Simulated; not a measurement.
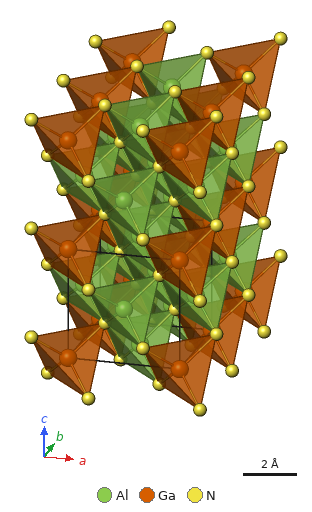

This is the input geometry for a relaxation of crystalline Al$_{3}$GaN$_{4}$ (set up in P-43m). Style: polyhedral. Shown: the cell of the calculation, repeated 1 × 2 × 2 with one cell outlined, from a free direction.

These are results of DFT LDA, scalar-relativistic, plane waves, PAW, not measurements.

Input
```yaml
crystal:
  lattice:
    - [4.40143853, 0.0, 0.0]
    - [0.0, 4.40143853, 0.0]
    - [0.0, 0.0, 4.40143853]
  atoms:
    - { symbol: Al, position: [0.5, 0.5, 0.0] }
    - { symbol: Al, position: [0.5, 0.0, 0.5] }
    - { symbol: Al, position: [0.0, 0.5, 0.5] }
    - { symbol: Ga, position: [0.0, 0.0, 0.0] }
    - { symbol: "N", position: [0.74416343, 0.74416343, 0.25583657] }
    - { symbol: "N", position: [0.74416343, 0.25583657, 0.74416343] }
    - { symbol: "N", position: [0.25583657, 0.74416343, 0.74416343] }
    - { symbol: "N", position: [0.25583657, 0.25583657, 0.25583657] }
basis:
  ecutwfc: 420
kpoints:
  mp_grid: { grid: [6, 6, 6] }
hamiltonian:
  xc: lda
scf:
  occupations: { method: gaussian, width: 0.02 }
output:
  forces: true
  stress: true
  eigenvalues: true
  write_density: true
  write_potential: true
  elf: true
  volumetric_format: npy
relax:
  adjacent_minimum: "off"
  f_tol: 0.005
  max_steps: 80
  cell: { stress_tol: 0.05 }
```

Command:
```bash
dft run input.yaml --threads 4 --pin off --max-ram 12288MiB --backend cpu --events-out ev --progress --plain --runs-dir out
```

What does the optimiser find from here?

Answer. The largest moves relative to the cell, 0.006 Å, are those of N5, N6, N7 and N8. N8 goes along [−1 −1 −1]. Al and Ga stay in place. The volume changes by −2.1 %, with a = b = c 4.401 → 4.370 Å (−0.7 %). Near-neighbour distances that change, for instance: Ga4–N5 1.950 → 1.931 Å, Al1–N5 1.892 → 1.880 Å. The space group stays P-43m (No. 215). The energy falls by 3.2 meV per atom in 4 accepted moves (6 points after the start). Largest force component: 0.08 eV/Å at the start, under 0.0001 eV/Å at the end. The pressure goes from −4.27 to 0.00 GPa. At 2 points the geometry stayed and the basis and grid were re-selected for the new cell (energy shift of 0.9 meV per atom at most each time).
